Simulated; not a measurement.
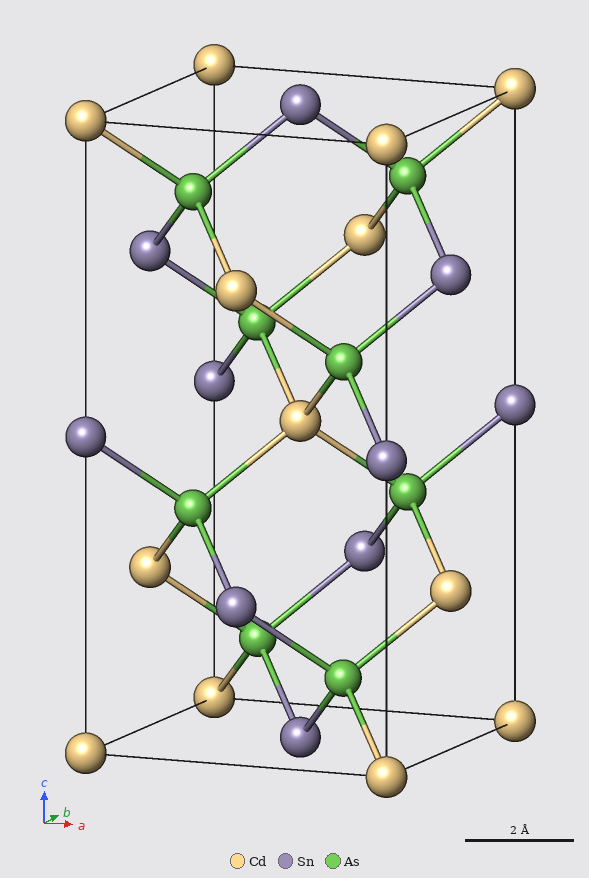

Structure drawing (ball-and-stick), viewed slightly off an axis. The edges of the conventional unit cell are marked.

Cell dimensions are a = 6.102 Å, b = 6.102 Å, c = 12.010 Å, α = 90.00°, β = 90.00°, γ = 90.00°.

The composition is CdSnAs$_{2}$.

**Lattice type?**

Body-centred tetragonal.

**Identify the space group.**

I-42d (No. 122), with Cd on 4a, Sn on 4b and As on 8d.

**What is the name of this structure type?**

Chalcopyrite.

**In how many dimensions do the bonds extend?**

The bonds build a three-dimensional framework.

The model was built from a structure listed in the Materials Project. What is shown is the relaxed result from DFT, PBEsol, plane waves, PAW.

The PBEsol relaxation behind this (8 atoms in its input) took 70 s on 2 threads of AMD EPYC 7R13 (Zen 3), with a peak memory of 0.96 GiB. The host was shared with other jobs. The program was a development build.
